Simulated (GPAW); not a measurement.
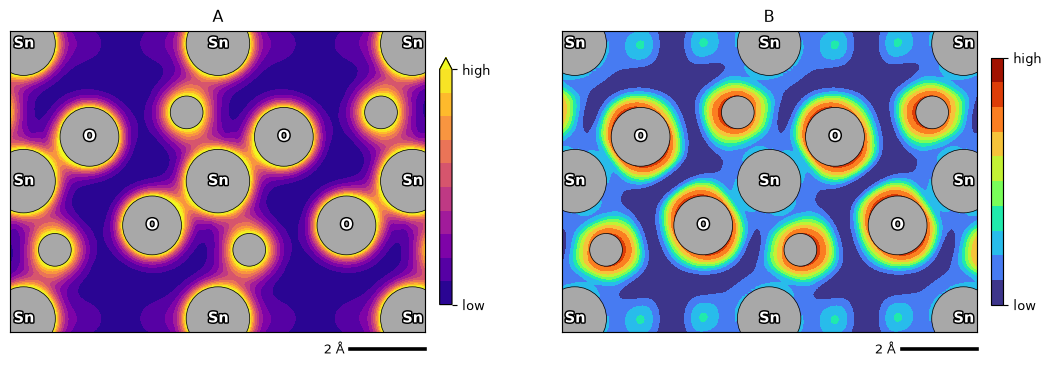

SnO₂: 2 fields on the (110) plane of the conventional cell, with unlabelled colour scales. Grey discs cover the atomic cores.

Space group Pa-3; a cell that goes back to a database of computed crystals (as listed there, or changed since), not necessarily the ambient phase; computed pressure about −2 GPa in this cell.

Computed with GPAW 26.7.0, Kohn-Sham DFT of a periodic cell, PBE, GPAW PAW data sets (gpaw-data 1.2.1).

**Which field does each panel show? The fields are: electron localisation function and valence pseudo-density.**

Panel A: valence pseudo-density. Panel B: electron localisation function. From the grid: Sn–O (2.11 Å): the density is about 0.61 e/Å³ at the midpoint; the ELF peaks at about 0.85 in the valence shell of O, 0.6 Å from its nucleus, and is about 0.25 at the midpoint; no localised pair shows between them.

A run of the PBE single point behind this (12 atoms in its input) needed 2.1 min (wall time) on one thread of AMD EPYC 9R45 (Zen 5). The host was shared with other jobs, which can slow a run.
